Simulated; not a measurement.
**Band-structure calculation, with input and output: Mn$_{3}$Al (part 2 of 2)**

Mn$_{3}$Al (4 atoms in the cell); DFT PBE, scalar-relativistic, plane waves, PAW, spin-polarised; cutoff 420 eV, 12×12×12 k-mesh, Gaussian smearing of 0.1 eV, collinear spins. The structure derives from a Materials Project entry.

Geometry of the input (Å; fractional positions):
```
0.0000  2.8553  2.8553
2.8553  0.0000  2.8553
2.8553  2.8553  0.0000
Mn 0.7500  0.7500  0.7500
Mn 0.2500  0.2500  0.2500
Mn 0.0000  0.0000  0.0000
Al 0.5000  0.5000  0.5000
```

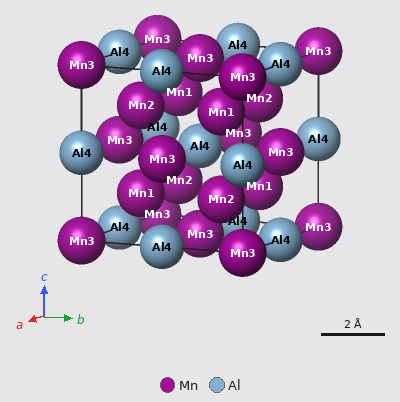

Figure 1. The structure (spheres-only view of the cell 4 times as large as that of the calculation, set on its symmetry axes, seen slightly off an axis; atoms are numbered from 1 in the order of the input).

## Log, continued
```
SCF iter   1: F=—  HF=-12234.472836 eV  |F-HF|=—  |Δ(HF+E_count)|=         —  Δρ=3.97e-6 (↑3.97e-6 ↓2.70e-6)  dr2=2.29e-8  dr2_m=5.61e-10  M=0.001 μB ∫|m|=5.144 μB  ethr=4.77e-11  ⟨swp⟩=1.0  Hψ=21949  notcnv=0
spin=Collinear: Kerker preconditioning applied to the charge; magnetization (m = ρ↑ − ρ↓) channel mixes plain (no charge-response kernel on spin).
SCF iter   2: F=—  HF=-12234.987422 eV  |F-HF|=—  |Δ(HF+E_count)|=   5.15e-1  Δρ=1.09e-1 (↑1.09e-1 ↓6.13e-2)  dr2=1.44e1  dr2_m=2.63e-1  M=0.009 μB ∫|m|=3.536 μB  ethr=2.08e-6  ⟨swp⟩=1.1  Hψ=24929  notcnv=0
SCF iter   3: F=—  HF=-12234.472017 eV  |F-HF|=—  |Δ(HF+E_count)|=   5.15e-1  Δρ=3.23e-3 (↑3.23e-3 ↓2.25e-3)  dr2=8.91e-3  dr2_m=1.59e-3  M=0.001 μB ∫|m|=5.038 μB  ethr=3.91e-6  ⟨swp⟩=1.5  Hψ=15188  notcnv=0
SCF iter   4: F=—  HF=-12234.472835 eV  |F-HF|=—  |Δ(HF+E_count)|=   8.18e-4  Δρ=2.69e-5 (↑2.69e-5 ↓1.15e-5)  dr2=2.07e-7  dr2_m=1.31e-7  M=0.001 μB ∫|m|=5.143 μB  ethr=2.08e-6  ⟨swp⟩=1.0  Hψ=11492  notcnv=0
an SCF towards the filling of the open d shells in which the orbitals that avoid the neighbouring atoms hold both spins ahead of the others, with the run's symmetry operations kept, reached no lower state that the run goes on to. This is no proof of a minimum
WARN: the starting moments were not kept: 2 of 3 ended reversed and 1 kept their direction, counting a site from 0.1 of the cell's largest site moment. The largest reversed, site 1 (counted from 0, in the order of the report's site_moments_mub), started with +1.1 μB and closes at -1.2e0 μB in its sphere. The net magnetisation is 7.8e-4 μB in size, at most 0.1 of the 3.14 μB that the starting moments add up to as vectors. The SCF closed on another magnetic arrangement than the starting moments describe; that does not show which of the two is lower. This SCF took its magnetisation from a saved state (the deck's checkpoint.read, a session's seed or a resume), or from the single point or search that the run made first, and not from the starting moments. Where the run's atoms have moved since that state, how it is taken is a key of its own (checkpoint.density_extrapolation: follow_atoms, where typed, takes the whole of its magnetisation to them with its atoms, but for some exceptions; the density_extrapolation keyword of a session's seed is the same key). To be rid of a resumed run's state, run its deck in a fresh run directory. To be rid of the state of a single point that the run made first, give starting moments in the input or, where a deck that gives them still makes one, type scf.lower_state_search: off. To try another start, run it without that state.
NSCF: frozen V_eff on 86 k-points
NSCF: frozen V_eff on 195 k-points
SCF converged after 2 iterations
Magnetization: 0.0008 μB (24.0004 up, 23.9996 down)
Absolute magnetization: 5.1442 μB (∫|ρ↑−ρ↓|, with the PAW one-centre terms)
Spin contamination: 1.9747 ħ² per cell (⟨S²⟩ above its minimum at these occupations)
Per-site moments (μB) at R_I (Å): [(-1.1897802443085892, 1.0200062354798272), (-1.1897802443085899, 1.0200062354798272), (2.4094744359884332, 1.0200062354798272), (0.0009622933767130789, 1.0200062354798272)]
Free energy (F): -12234.472836 eV
Harris-Foulkes:  -12234.472836 eV  (|F-HF|=1.97e-8)
Internal energy: -12234.446312 eV  (E = F + TS)
E sigma→0 (E₀):  -12234.459574 eV
Entropy (-TS):   -0.026524 eV (-6.631 meV/atom)
Fermi energy:    16.815069 eV
--- Per-component energies (eV) ---
  E_band       = -592.581808
  E_kinetic    = 948.776756
  E_local      = -5844.279705  (includes V_loc(G=0)·N_el)
  E_nonlocal   = 728.687680
  E_hartree    = 2470.063650
  E_xc         = -386.762054
  E_vxc        = -473.497103  (∫ρ·V_xc dr)
  E_paw        = -4363.148983  (= ΣΔE_a)
  E_vpaw       = -892.393874  (= ΣTr[D̂ρ^β])
  E_aug_tail   = -0.000030  (compensation charges beyond the density's cutoff)
  E_ewald      = -5787.783627
  E_smearing   = -0.026524  (= −TS)
  E_closure    = -0.000000  (closes the sum)
  Σ components = -12234.472836   (vs F -12234.472836, Δ=0.00e0)
--- Forces (eV/Å), atoms counted from 1 ---
  atom   1  Mn     0.00000000     0.00000000     0.00000000
  atom   2  Mn     0.00000000     0.00000000     0.00000000
  atom   3  Mn     0.00000000    -0.00000000    -0.00000000
  atom   4  Al    -0.00000000     0.00000000    -0.00000000
  max |Σ_I F_I| component: 3.47e-18 eV/Å
--- Stress (GPa, compression-positive) ---
        6.212147      -0.000000      -0.000000
       -0.000000       6.212147       0.000000
        0.000000      -0.000000       6.212147
  P = ⅓ Tr σ = 6.2121 GPa (62.121 kbar)
--- Band table (eV; the first three rows and the last of 144) ---
  k-point 0 ↑: bands = ["-63.7644", "-61.5296", "-61.5046", "-32.5116", "-32.5116", "-32.5116", "-30.3527", "-30.3527", "-30.3527", "-30.2561", "-30.2561", "-30.2561", "7.2404", "13.0097", "13.0097", "14.0604", "14.0604", "14.0604", "14.2049", "14.2049", "14.2049", "16.7574", "16.7574", "17.8768", "17.8768", "17.8768", "18.2034", "18.2034", "23.1213", "23.1213", "23.1213", "23.6344", "23.6344", "23.6344"]
  k-point 1 ↑: bands = ["-63.7642", "-61.5292", "-61.5050", "-32.5119", "-32.5119", "-32.5116", "-30.3509", "-30.3509", "-30.3500", "-30.2592", "-30.2576", "-30.2576", "7.3436", "13.0004", "13.0004", "13.9663", "14.1288", "14.1288", "14.1901", "14.2181", "14.2181", "16.7476", "16.7476", "17.7708", "17.7840", "17.7840", "18.2043", "18.2043", "22.2237", "22.9551", "22.9551", "23.5165", "23.7726", "23.7726"]
  k-point 2 ↑: bands = ["-63.7639", "-61.5282", "-61.5064", "-32.5128", "-32.5128", "-32.5118", "-30.3458", "-30.3458", "-30.3428", "-30.2675", "-30.2620", "-30.2620", "7.6486", "12.9892", "12.9892", "13.7179", "14.0992", "14.1632", "14.1632", "14.4031", "14.4031", "16.7196", "16.7196", "17.5294", "17.5679", "17.5679", "18.1598", "18.1598", "20.9106", "22.7186", "22.7186", "23.4415", "23.8026", "23.8026"]
  k-point 71 ↓: bands = ["-62.7997", "-62.7997", "-61.0695", "-31.6488", "-31.6225", "-31.5810", "-31.5810", "-31.5138", "-31.5137", "-29.8528", "-29.8528", "-29.8391", "10.7308", "12.2721", "12.2721", "13.1255", "14.4575", "14.8069", "14.8069", "14.9476", "15.1690", "15.1690", "15.8623", "15.8696", "17.7328", "17.7328", "18.1019", "18.1019", "18.1533", "18.3527", "18.3941", "24.9580", "25.5372", "25.5372"]
--- Löwdin populations: 4 sites ---
  site symbol       q [e]    m [muB]
     0     Mn     14.6568    -1.3064
     1     Mn     14.6568    -1.3064
     2     Mn     14.4543     2.5967
     3     Al      3.7479     0.0199
  spilling = 0.010087 (of n_electrons = 48.000000)
--- Bader charges: 4 sites ---
  site symbol  charge [e]  shift [e]    m [muB]
     0     Mn     -0.7515     0.0001    -1.2774
     1     Mn     -0.7515     0.0001    -1.2774
     2     Mn      0.0783     0.0002     2.5414
     3     Al      1.4247     0.0000     0.0141
  estimated error of the sums over rays = 5.7e-4 e
```

## File bader_charges.tsv
```
# site	symbol	x_ang	y_ang	z_ang	partial_charge_e	electrons	volume_ang3	relative_density_drop	shared_charge_e	partial_wave_shift_e	spin_moment_mub
# quadrature_error_electrons = 5.7e-4
0	Mn	4.2829	4.2829	4.2829	-0.75149	25.75149	14.12	-	-0.75149	0.00009	-1.27735
1	Mn	1.4276	1.4276	1.4276	-0.75147	25.75147	14.12	-	-0.75147	0.00009	-1.27736
2	Mn	0.0000	0.0000	0.0000	0.07829	24.92171	11.40	-	0.07829	0.00022	2.54143
3	Al	2.8553	2.8553	2.8553	1.42467	11.57533	6.91	-	1.42467	0.00005	0.01406
```

## File populations.tsv
```
# site	symbol	l	j	q_up	q_dn
# orbitals = lowdin
# n_electrons = 48.000000
# spilling = 0.010087
0	Mn	0_3S	-	0.997586	0.997511
0	Mn	0_4S	-	0.266792	0.292498
0	Mn	1_3P	-	2.995357	2.995347
0	Mn	2_3D	-	2.415472	3.696263
1	Mn	0_3S	-	0.997586	0.997511
1	Mn	0_4S	-	0.266792	0.292498
1	Mn	1_3P	-	2.995357	2.995347
1	Mn	2_3D	-	2.415472	3.696263
2	Mn	0_3S	-	0.998303	0.998476
2	Mn	0_4S	-	0.366375	0.308361
2	Mn	1_3P	-	2.996905	2.997297
2	Mn	2_3D	-	4.163887	1.624677
3	Al	0_3S	-	0.560496	0.540639
3	Al	1_3P	-	1.323426	1.323342
```

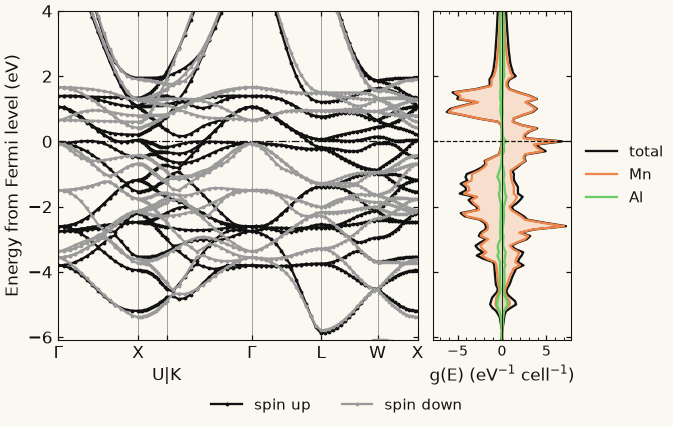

Figure 2. Band structure along Γ–X–U|K–Γ–L–W–X and density of states (projected on Löwdin-orthogonalised atomic shells), with energies from the Fermi level. One spin channel is metallic and the other has a gap: a half-metal.

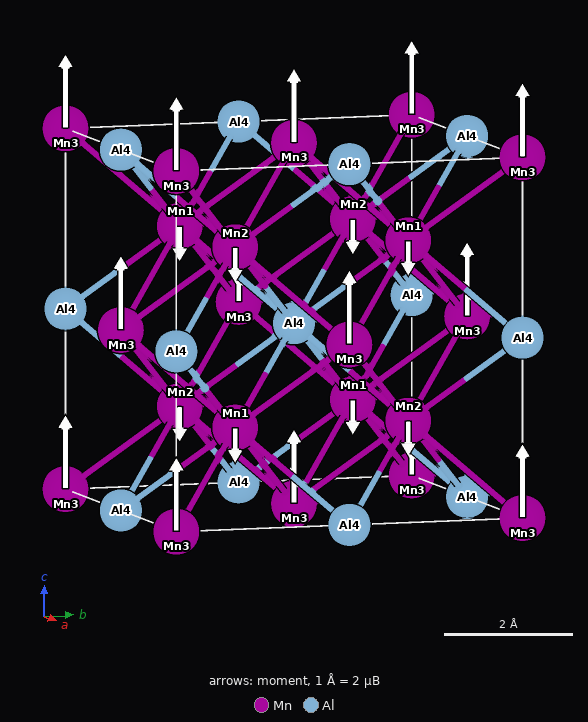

Figure 3. Magnetic moments of the sites as white arrows (ball-and-stick view of the cell 4 times as large as that of the calculation, set on its symmetry axes, seen slightly off an axis; atoms are numbered from 1 in the order of the input); small moments hardly show. The run is collinear, so the axis drawn is arbitrary. Site moments: Mn3 (2.41 μB); Mn1, Mn2 (−1.19 μB). They are counted near the atoms and needn't add up to the moment of the cell.

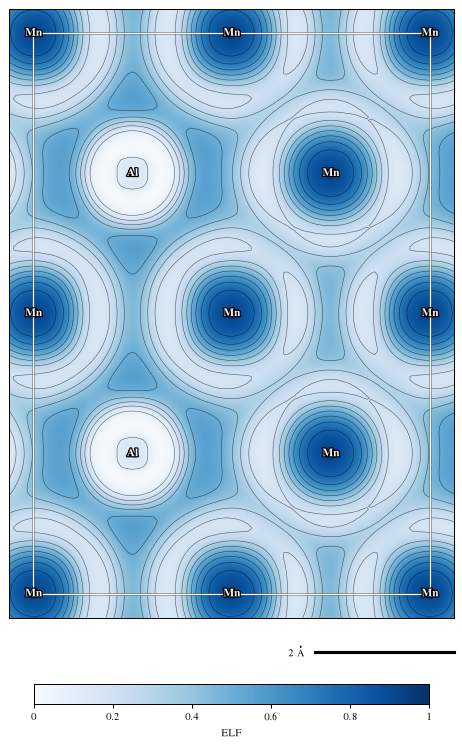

Figure 4. Electron localisation function on the (101) plane of the conventional cell of the magnetic structure. Atoms in the plane: Mn and Al. Mn–Mn (2.47 Å): the ELF is about 0.30 at the midpoint (no localised pair between them). Mn–Al (2.47 Å): the ELF is about 0.30 at the midpoint; no localised pair between them. The strong features right at Mn lie inside the PAW spheres (semicore, d or f shells) and say nothing about bonding. The plotted fields are those of the smooth pseudo-waves, so they aren't physical inside the PAW spheres.

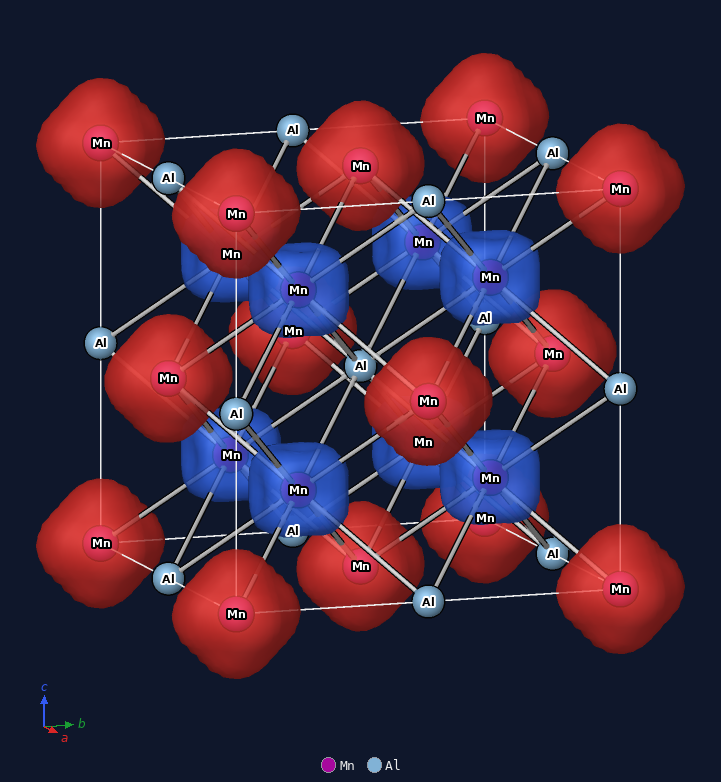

Figure 5. Isosurfaces of the spin density at +0.2 (red) and −0.2 e/Å³ (blue), seen slightly off an axis. Sticks mark near contacts. The outline is the cell set on symmetry axes of the magnetic structure. The cell of the calculation (4 atoms) carries 0.0 μB net.

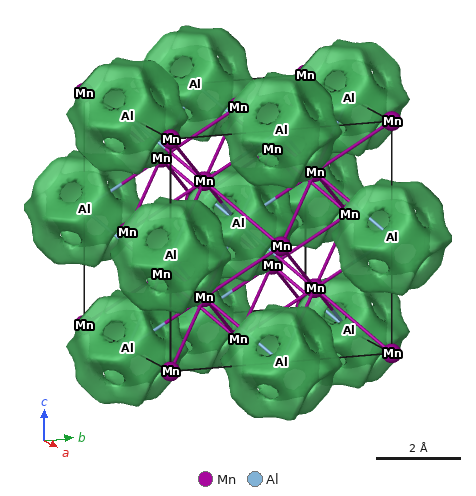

Figure 6. Isosurface of the ELF at 0.5 (green), seen slightly off an axis. Only the valence region is drawn (cores and ρ < 0.01 e/Å³ removed). Sticks mark near contacts. The outline is the cell set on symmetry axes of the magnetic structure. Profiles from the grid: Mn–Mn (2.47 Å): the ELF is about 0.30 at the midpoint (no shared electron pair). Mn–Al (2.47 Å): the ELF is about 0.30 at the midpoint; no shared electron pair.

## Key numbers

| quantity | value |
| --- | --- |
| outcome | converged |
| space group (tolerance 0.01 Å) | Fm-3m (225) |
| electrons treated | 48 |
| free energy | −12234.4728 eV |
| Fermi energy | 16.815 eV |
| gap on the k-point mesh | none (metallic) |
| net moment of the cell | 0.00 μB |
| integrated absolute moment | 5.14 μB |
| pressure | 6.21 GPa |
| largest force (length of the vector) | under 0.001 eV/Å |
| wall time | 3.6 min |
| peak memory | 0.93 GiB |

## Notes

Notes on the run: starting moments were lost or changed; no lower state was ruled out. The cell is under a pressure of 6.2 GPa at this level, so it is not at its volume of zero pressure.

Hardware used: one thread of AMD EPYC 7R43 (Zen 3). The host was shared with other jobs. The program was a development build.
